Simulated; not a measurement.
**ScAl$_{14}$N$_{16}$ (cell with a defect): density, localisation and related maps**

```yaml
crystal:
  lattice:
    - [-4.40317, -4.40317, 4.40317]
    - [4.40317, -4.40317, -4.40317]
    - [4.40317, 4.40317, 4.40317]
  atoms:
    - { symbol: Sc, position: [0.00870, 0.00000, 0.99699] }
    - { symbol: Al, position: [0.50127, 0.75128, 0.74966] }
    - { symbol: Al, position: [0.25153, 0.74685, 0.00640] }
    - { symbol: Al, position: [0.99375, 0.74307, 0.24889] }
    - { symbol: Al, position: [0.74721, 0.00000, 0.24963] }
    - { symbol: Al, position: [0.50145, 0.00000, 0.50343] }
    - { symbol: Al, position: [0.00023, 0.25486, 0.74474] }
    - { symbol: Al, position: [0.74760, 0.49524, 0.74924] }
    - { symbol: Al, position: [0.49585, 0.50020, 0.99671] }
    - { symbol: Al, position: [0.25236, 0.50476, 0.25400] }
    - { symbol: Al, position: [0.99565, 0.49980, 0.49652] }
    - { symbol: Al, position: [0.74537, 0.74514, 0.48988] }
    - { symbol: Al, position: [0.74999, 0.24872, 0.99839] }
    - { symbol: Al, position: [0.50468, 0.25315, 0.25955] }
    - { symbol: Al, position: [0.25068, 0.25693, 0.50581] }
    - { symbol: N, position: [0.24817, 0.71887, 0.75168] }
    - { symbol: N, position: [0.99838, 0.72923, 0.99904] }
    - { symbol: N, position: [0.50149, 0.50119, 0.75240] }
    - { symbol: N, position: [0.24924, 0.49611, 0.00093] }
    - { symbol: N, position: [0.00029, 0.49881, 0.25121] }
    - { symbol: N, position: [0.74565, 0.74820, 0.24386] }
    - { symbol: N, position: [0.50056, 0.75234, 0.50143] }
    - { symbol: N, position: [0.97989, 0.00000, 0.72476] }
    - { symbol: N, position: [0.74822, 0.24766, 0.74909] }
    - { symbol: N, position: [0.52931, 0.28113, 0.03282] }
    - { symbol: N, position: [0.26915, 0.27077, 0.26981] }
    - { symbol: N, position: [0.99745, 0.25180, 0.49566] }
    - { symbol: N, position: [0.75313, 0.50389, 0.50482] }
    - { symbol: N, position: [0.73794, 0.00000, 0.99985] }
    - { symbol: N, position: [0.49863, 0.00000, 0.25227] }
    - { symbol: N, position: [0.24618, 0.00000, 0.47054] }
```

Spin-polarised.

These are results of an electronic-structure code, DFT PBE, scalar-relativistic, plane waves, PAW, not measurements.

Core electrons are frozen (PAW), and the valence fields are smoothed inside the atomic spheres.

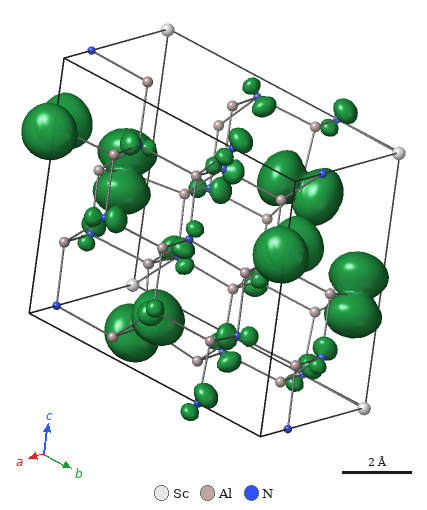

Figure 1. Isosurfaces of the magnetisation density (up minus down) at +0.03 (green) and −0.03 e/Å³ (red), seen slightly off an axis. Sticks mark near contacts.

**Where is the spin, and how is it ordered?**

The largest spin moments sit on N: +0.4 μB (×4) in one cell of 31 atoms: parallel moments (a ferromagnetic arrangement) in this solution. The cell of the calculation (31 atoms) carries 3.0 μB of net spin moment. Only one sign reaches the isovalue.

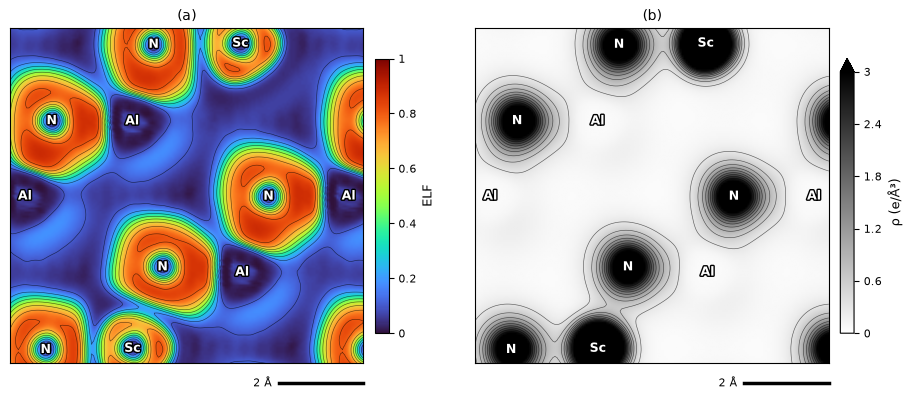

Figure 2. (a) ELF; (b) valence electron density on the (101̄) plane of the calculation cell.

**What does the map show?**

The section cuts through Sc, Al and N sites.
Al–N (1.87 Å): the density is about 0.69 e/Å³ at the midpoint; the ELF peaks at about 0.85 in the valence shell of N, 0.8 Å from its nucleus, and is about 0.85 at the midpoint.
Al–N (1.89 Å): ρ is about 0.68 e/Å³ halfway; the ELF peaks at about 0.90 in the valence shell of N, 0.8 Å from its nucleus, and is about 0.85 at the midpoint.
Sc–N (2.05 Å): ρ is about 0.65 e/Å³ halfway; the ELF peaks at about 0.85 in the valence shell of N, 0.6 Å from its nucleus, and is about 0.25 at the midpoint (no shared electron pair shows on this line).
Between the atoms the lowest density in this plane is 0.05 e/Å³.
The features right at Sc lie inside the PAW spheres, where the map follows smoothed inner orbitals and isn't to be read closely.

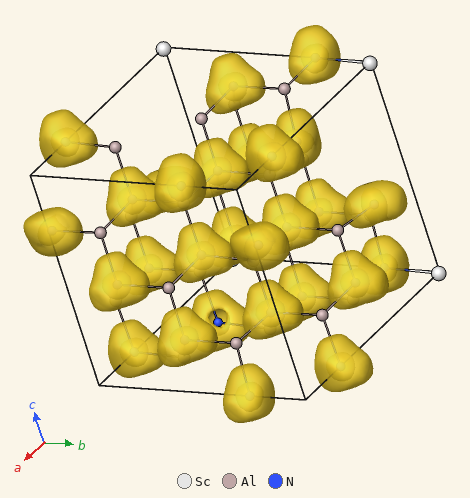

Figure 3. Isosurface of the ELF at 0.75 (yellow), seen at an oblique angle. Core shells and regions of very low density are left out. Sticks mark near contacts.

**Identify the bonds, lone pairs and shells in this picture.**

The surface consists of 16 regions on N in which the atom's valence shell and bonds are merged, counted in one cell of 31 atoms. Any copies at cell faces, edges or corners count once.


Al–N (1.85 Å): the ELF peaks at about 0.90 between the atoms: a polar covalent bond. Sc–N (2.01 Å): the ELF peaks at about 0.85 in the valence shell of N, 0.6 Å from its nucleus, and is about 0.25 at the midpoint (no localised pair shows between them).

**Does the calculation give a band gap?**

It is gapped, with a Kohn–Sham gap of 0.65 eV on the k-point mesh, an upper bound to the gap of this method.

Time and hardware: a run of the PBE relaxation behind this (31 atoms in its input) took 1.8 min on 4 threads of Arm Neoverse N1, with a peak memory of 1 GiB. Command: `dft run input.yaml --threads 4 --pin off --max-ram 8192MiB --backend cpu --events-out ev --progress --plain --runs-dir out`. The host was shared with other jobs. The program was a development build.
